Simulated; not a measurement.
# Geometry relaxation, with input and output: Rh (part 2 of 2)

Continued. System: Rh (P6₃/mmc, 2 atoms in the cell). Method: DFT PBEsol, scalar-relativistic, plane waves, PAW, no spin polarisation; cutoff 420 eV, 24×24×12 k-mesh, Gaussian smearing of 0.1 eV. The structure derives from a Materials Project entry. It belongs to a series of runs on one base structure; here: biaxial strain in the a-b plane, c and atoms relaxed: +6.0 %.

Geometry of the input (Å; fractional positions):
```
2.8501  0.0000  0.0000
-1.4250  2.4682  0.0000
0.0000  0.0000  4.1732
Rh 0.6667  0.3333  0.7500
Rh 0.3333  0.6667  0.2500
```

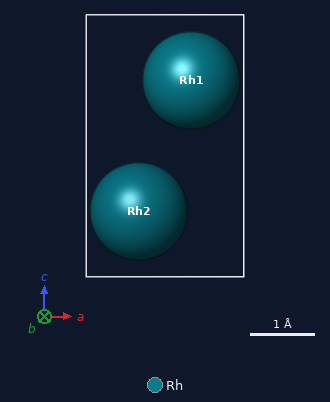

Fig. 1: The geometry at step 2 of the log (spheres-only view of the cell of the calculation, along the b axis; atoms are numbered from 1 in the order of the input).

## What the program printed, continued
```
relax step   3: F+E_penalty+E_count = -12677.17313193 eV  Δ(F+E_penalty+E_count) = -7.883e-4 eV  max|allowed force component| = 2.544e-17 eV/Å  Δτ_max = 0.0000 Å  P = -13.607 GPa  Ω = 29.043 Å³  energy of the carried Pulay correction = +1.600e-4 eV  fix = [a, b, gamma]  reactions: a -20.372, b -20.372 GPa  (6 SCF iters, dr2 threshold 2.00e-7 eV, accepted)
Crystal: 2 atoms, lattice volume = 29.038 Å³
iter 1 solved again at ethr=5.41e-10 eV; its pass at ethr=3.10e-3 eV (dr2=1.84e-7 eV) is discarded
SCF iter   1: F=—  HF=-12677.173142 eV  |F-HF|=—  |Δ(HF+E_count)|=         —  Δρ=2.56e-5  dr2=7.14e-8  ethr=5.41e-10  ⟨swp⟩=2.7  Hψ=46003  notcnv=0
preconditioner: auto → none  [metal: Δε(μ)=0.000 eV  Ē_g=7.201 eV  σ=0.100 eV  W_gap=0.00  n_scr=8 (ndim 8)  ℏωp=29.2 eV  f_vac=0.000  D(μ)=4.10/eV (n_scr^D=54)]
iter 2 did not close the SCF: its close was put off for the readings that it lacked (scf_convergence_deferred on its scf_iter line)
SCF iter   2: F=-12677.173136 eV  HF=-12677.173136 eV  |F-HF|=1.46e-10  |Δ(HF+E_count)|=   6.05e-6  Δρ=8.67e-6  dr2=5.60e-9  ethr=2.10e-10  ⟨swp⟩=2.5  Hψ=14352  notcnv=0
iter 3 did not close the SCF: its close was put off for the readings that it lacked (scf_convergence_deferred on its scf_iter line)
SCF iter   3: F=-12677.173136 eV  HF=-12677.173136 eV  |F-HF|=6.18e-11  |Δ(HF+E_count)|=  2.33e-10  Δρ=2.80e-6  dr2=5.97e-10  ethr=1.65e-11  ⟨swp⟩=1.3  Hψ=10291  notcnv=0
iter 4 did not close the SCF: its close was put off for the readings that it lacked (scf_convergence_deferred on its scf_iter line)
SCF iter   4: F=-12677.173136 eV  HF=-12677.173136 eV  |F-HF|=1.09e-11  |Δ(HF+E_count)|=  1.24e-10  Δρ=2.93e-7  dr2=1.34e-11  ethr=1.76e-12  ⟨swp⟩=2.8  Hψ=15807  notcnv=0
iter 5 did not close the SCF: its close was put off for the readings that it lacked (scf_convergence_deferred on its scf_iter line)
SCF iter   5: F=-12677.173136 eV  HF=-12677.173136 eV  |F-HF|=0.00e0  |Δ(HF+E_count)|=  3.64e-12  Δρ=1.03e-7  dr2=5.72e-13  ethr=1.00e-12  ⟨swp⟩=1.0  Hψ=8967  notcnv=0
SCF iter   6: F=-12677.173136 eV  HF=-12677.173136 eV  |F-HF|=0.00e0  |Δ(HF+E_count)|=    0.00e0  Δρ=6.20e-9  dr2=4.54e-15  ethr=1.00e-12  ⟨swp⟩=3.0  Hψ=32719  notcnv=0
SCF 4 converged in 6 iterations: F = -12677.173136 eV  dr2 = 4.54e-15
relax step   4: F+E_penalty+E_count = -12677.17313577 eV  Δ(F+E_penalty+E_count) = -3.844e-6 eV  max|allowed force component| = 1.272e-17 eV/Å  Δτ_max = 0.0000 Å  P = -13.561 GPa  Ω = 29.038 Å³  energy of the carried Pulay correction = +1.626e-4 eV  fix = [a, b, gamma]  reactions: a -20.341, b -20.341 GPa  (6 SCF iters, accepted)
Initial wavefunctions: pseudopotential atomic-orbital guess (no wavefunctions were taken with the density)
iter 1 solved again at ethr=2.60e-8 eV; its pass at ethr=3.10e-3 eV (dr2=8.83e-6 eV) is discarded
SCF iter   1: F=—  HF=-12677.172976 eV  |F-HF|=—  |Δ(HF+E_count)|=         —  Δρ=3.39e-5  dr2=5.19e-8  ethr=2.60e-8  ⟨swp⟩=3.2  Hψ=60640  notcnv=0
SCF iter   2: F=—  HF=-12677.172969 eV  |F-HF|=—  |Δ(HF+E_count)|=   6.69e-6  Δρ=1.41e-5  dr2=6.91e-9  ethr=1.53e-10  ⟨swp⟩=2.4  Hψ=16085  notcnv=0
SCF iter   3: F=—  HF=-12677.172969 eV  |F-HF|=—  |Δ(HF+E_count)|=   6.64e-9  Δρ=4.29e-6  dr2=5.42e-10  ethr=2.03e-11  ⟨swp⟩=1.9  Hψ=15325  notcnv=0
SCF iter   4: F=—  HF=-12677.172969 eV  |F-HF|=—  |Δ(HF+E_count)|=  9.95e-10  Δρ=4.61e-7  dr2=1.06e-11  ethr=1.59e-12  ⟨swp⟩=2.8  Hψ=16861  notcnv=0
iter 5 did not close the SCF: its close was put off for the readings that it lacked (scf_convergence_deferred on its scf_iter line)
SCF iter   5: F=-12677.172969 eV  HF=-12677.172969 eV  |F-HF|=3.64e-12  |Δ(HF+E_count)|=  1.46e-11  Δρ=4.89e-8  dr2=4.36e-13  ethr=1.00e-12  ⟨swp⟩=1.0  Hψ=8967  notcnv=0
iter 6 did not close the SCF: its close was put off for the readings that it lacked (scf_convergence_deferred on its scf_iter line)
SCF iter   6: F=-12677.172969 eV  HF=-12677.172969 eV  |F-HF|=3.64e-12  |Δ(HF+E_count)|=    0.00e0  Δρ=7.96e-9  dr2=5.42e-15  ethr=1.00e-12  ⟨swp⟩=1.0  Hψ=8967  notcnv=0
iter 7 did not close the SCF: its close was put off for the readings that it lacked (scf_convergence_deferred on its scf_iter line)
SCF iter   7: F=-12677.172969 eV  HF=-12677.172969 eV  |F-HF|=5.46e-12  |Δ(HF+E_count)|=  5.46e-12  Δρ=1.77e-9  dr2=2.96e-16  ethr=1.00e-12  ⟨swp⟩=1.0  Hψ=8967  notcnv=0
iter 8 did not close the SCF: its close was put off for the readings that it lacked (scf_convergence_deferred on its scf_iter line)
SCF iter   8: F=-12677.172969 eV  HF=-12677.172969 eV  |F-HF|=1.82e-12  |Δ(HF+E_count)|=  3.64e-12  Δρ=2.55e-10  dr2=1.42e-17  ethr=1.00e-12  ⟨swp⟩=1.0  Hψ=8967  notcnv=0
SCF iter   9: F=-12677.172969 eV  HF=-12677.172969 eV  |F-HF|=0.00e0  |Δ(HF+E_count)|=  1.82e-12  Δρ=4.53e-11  dr2=1.35e-19  ethr=1.00e-12  ⟨swp⟩=1.2  Hψ=19754  notcnv=0
SCF 5 converged in 9 iterations: F = -12677.172969 eV  dr2 = 1.35e-19
relax step   5: F+E_penalty+E_count = -12677.17296891 eV  Δ(F+E_penalty+E_count) = +1.669e-4 eV  max|allowed force component| = 1.156e-17 eV/Å  Δτ_max = 0.0000 Å  P = -13.558 GPa  Ω = 29.038 Å³  fix = [a, b, gamma]  reactions: a -20.338, b -20.338 GPa  stress off target by 3.50e-3 GPa on what of the cell is left free  SCF on the basis re-selected at this cell (its energy is not comparable with the rows above)  (9 SCF iters)
basis re-selected at this cell: Δ(F+E_penalty+E_count) = +1.669e-4 eV, ΔP = +0.004 GPa vs the last step (what re-selecting the basis moved, of the pressure what is left beyond the Pulay correction that the steps carried, after the strain that the cell walked since its last selection, with what the two solves' SCF thresholds leave and, on support functions, any second-order correction that the steps lacked; it is no measure of the basis error at this ecutwfc). This SCF's stress stands 3.50e-3 GPa from its target on what of the cell is left free (relax.cell.stress_tol is 1.50e-2 GPa) and its largest allowed force component is 1.16e-17 eV/Å (relax.f_tol is 8.00e-3 eV/Å): within both
SCF converged after 9 iterations
Free energy (F): -12677.172969 eV
Harris-Foulkes:  -12677.172969 eV  (|F-HF|=0.00e0)
Internal energy: -12677.152448 eV  (E = F + TS)
E sigma→0 (E₀):  -12677.162708 eV
Entropy (-TS):   -0.020521 eV (-10.260 meV/atom)
Fermi energy:    20.830501 eV
--- Per-component energies (eV) ---
  E_band       = -219.837160
  E_kinetic    = 1143.590665
  E_local      = -3279.096473  (includes V_loc(G=0)·N_el)
  E_nonlocal   = 713.313765
  E_hartree    = 1149.901944
  E_xc         = -439.754170
  E_vxc        = -553.965682  (∫ρ·V_xc dr)
  E_paw        = -7047.768674  (= ΣΔE_a)
  E_vpaw       = -543.484958  (= ΣTr[D̂ρ^β])
  E_aug_tail   = 0.001634  (compensation charges beyond the density's cutoff)
  E_ewald      = -4917.893539
  E_core_change = 0.552399  (= ΣΔE_core)
  E_smearing   = -0.020521  (= −TS)
  E_closure    = -0.000000  (closes the sum)
  Σ components = -12677.172969   (vs F -12677.172969, Δ=0.00e0)
--- Forces (eV/Å), atoms counted from 1 ---
  atom   1  Rh    -0.00000000    -0.00000000     0.00000000
  atom   2  Rh     0.00000000     0.00000000     0.00000000
  max |Σ_I F_I| component: 1.16e-18 eV/Å
--- Stress (GPa, compression-positive) ---
      -20.338204       0.000000       0.000000
        0.000000     -20.338204       0.000000
        0.000000       0.000000       0.003503
  P = ⅓ Tr σ = -13.5576 GPa (-135.576 kbar)
--- Band table (eV; the first three rows and the last of 427) ---
  k-point 0: bands = ["-57.9199", "-57.7769", "-26.2568", "-25.6129", "-25.6129", "-25.4644", "-25.4525", "-25.4525", "13.0753", "14.9552", "17.9544", "17.9544", "18.3577", "18.3577", "18.6439", "18.6439", "18.7612", "20.9496", "20.9496", "22.7131", "30.4610"]
  k-point 1: bands = ["-57.9175", "-57.7793", "-26.2438", "-25.6102", "-25.6102", "-25.4785", "-25.4553", "-25.4553", "13.1560", "14.9871", "17.8106", "17.8106", "18.5636", "18.5636", "18.5780", "18.5780", "18.7182", "20.9738", "20.9738", "22.3796", "30.8902"]
  k-point 2: bands = ["-57.9104", "-57.7865", "-26.2056", "-25.6022", "-25.6022", "-25.5195", "-25.4634", "-25.4634", "13.3929", "15.0764", "17.6224", "17.6224", "18.4050", "18.4050", "18.5969", "18.9338", "18.9338", "21.0199", "21.0199", "21.5581", "31.9975"]
  k-point 426: bands = ["-57.8091", "-57.8091", "-26.0485", "-26.0485", "-25.7491", "-25.7491", "-25.5195", "-25.5195", "16.2591", "16.2591", "16.7814", "16.7814", "17.9484", "17.9484", "19.1967", "19.1967", "20.7543", "20.7543", "27.4225", "27.4225", "29.6666"]
--- Relaxed structure (4 steps of the walk, 4 accepted, 1 SCFs on fresh bases) ---
  F+E_penalty+E_count = -12677.17296891 eV   max|allowed force component| = 1.156e-17 eV/Å   (the final SCF, on the basis selected at the relaxed cell)
  cell:  # Å, volume = 29.0381 Å³
    - [2.8500602497751606, -4.3181151258518673e-97, 0.0]
    - [-1.4250301248875803, 2.4682245786215113, 0.0]
    - [0.0, 0.0, 4.127905842778925]
  atoms:
    - { symbol: Rh, position: [0.6666666666666667, 0.33333333333333337, 0.75] }
    - { symbol: Rh, position: [0.33333333333333337, 0.6666666666666667, 0.25] }
```

## Trajectory as extended XYZ (Å, eV, eV/Å), 5 frames, from step=1 to step=5
```
2
Lattice="2.8501 0.0000 0.0000 -1.4250 2.4682 0.0000 0.0000 0.0000 4.1732" Properties=species:S:1:pos:R:3:forces:R:3 step=1 energy=-12677.16821 pressure_GPa=-16.35
Rh    1.4250    0.8227    3.1299    0.0000   0.0000   0.0000
Rh    0.0000    1.6455    1.0433    0.0000   0.0000   0.0000
2
Lattice="2.8501 0.0000 0.0000 -1.4250 2.4682 0.0000 0.0000 0.0000 4.1090" Properties=species:S:1:pos:R:3:forces:R:3 step=2 energy=-12677.17234 pressure_GPa=-12.32
Rh    1.4250    0.8227    3.0817    0.0000   0.0000   0.0000
Rh    0.0000    1.6455    1.0272    0.0000   0.0000   0.0000
2
Lattice="2.8501 0.0000 0.0000 -1.4250 2.4682 0.0000 0.0000 0.0000 4.1286" Properties=species:S:1:pos:R:3:forces:R:3 step=3 energy=-12677.17313 pressure_GPa=-13.61
Rh    1.4250    0.8227    3.0965    0.0000   0.0000   0.0000
Rh    0.0000    1.6455    1.0322    0.0000   0.0000   0.0000
2
Lattice="2.8501 0.0000 0.0000 -1.4250 2.4682 0.0000 0.0000 0.0000 4.1279" Properties=species:S:1:pos:R:3:forces:R:3 step=4 energy=-12677.17314 pressure_GPa=-13.56
Rh    1.4250    0.8227    3.0959    0.0000   0.0000   0.0000
Rh    0.0000    1.6455    1.0320    0.0000   0.0000   0.0000
2
Lattice="2.8501 0.0000 0.0000 -1.4250 2.4682 0.0000 0.0000 0.0000 4.1279" Properties=species:S:1:pos:R:3:forces:R:3 step=5 energy=-12677.17297 pressure_GPa=-13.56
Rh    1.4250    0.8227    3.0959    0.0000   0.0000   0.0000
Rh    0.0000    1.6455    1.0320    0.0000   0.0000   0.0000
```

## Key numbers

- outcome: converged
- space group (tolerance 0.01 Å): P6₃/mmc (194)
- electrons treated: 34
- free energy: −12677.1730 eV
- Fermi energy: 20.831 eV
- gap on the k-point mesh: none (metallic)
- pressure: −13.56 GPa
- final volume: 29.04 Å³
- largest force (length of the vector) at the end: under 0.001 eV/Å
- final cell: a = 2.850 Å, b = 2.850 Å, c = 4.128 Å, α = 90.00°, β = 90.00°, γ = 120.00°
- hardware: 1 thread of Arm Neoverse V2, 24 GiB of memory available, shared host
- wall time: 62 s
- peak memory: 0.48 GiB
